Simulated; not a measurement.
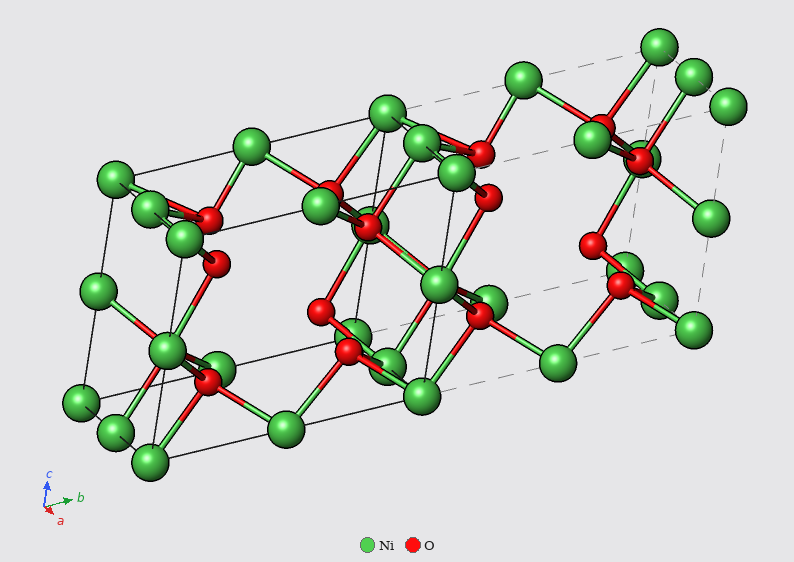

Shown here is a ball-and-stick view of the crystal, taken slightly off an axis. A block of 1×2×1 cells is shown, with one unit cell in solid outline.

NiO$_{2}$, a = 5.56 Å, b = 5.56 Å, c = 5.56 Å, α = 60.00°, β = 60.00°, γ = 60.00°.

Results below were computed with DFT PBEsol, scalar-relativistic, plane waves, PAW; the settings were wavefunction cutoff 420 eV, a 6×6×6 mesh of k-points, Gaussian smearing of 0.05 eV, no spin polarisation (a spin-restricted run, not always the ground state).

Question: Is the electronic structure metallic or gapped?

Answer: A semiconductor at this level, with a gap of 0.48 eV on the k-mesh (the true edges may lie between mesh points, so the gap can be somewhat smaller).

Question: How far is the cell from zero pressure?

Answer: The computed pressure is 4.7 GPa (compressed: it would expand). The stress isn't hydrostatic: its largest component is 13.5 GPa in size.

Starting structure: a structure listed in the Materials Project. The cell was then strained or its atoms displaced on purpose. The program was used for an electronic-structure calculation on it.

At this level of theory the run's own cell isn't at rest (compressed, at 5 GPa and forces up to 7.3 eV/Å), so its distances can differ from those at equilibrium, the more so the softer the solid.

Time and hardware: the PBEsol single point behind this (12 atoms in its input) took 83 s of wall time on 2 threads of Arm Neoverse V2, with a peak memory of 0.87 GiB. The command was `dft run input.yaml --threads 2 --pin off --max-ram 5120MiB --backend cpu --events-out ev --progress --plain --runs-dir out`. The host was shared with other jobs. The program was a development build.
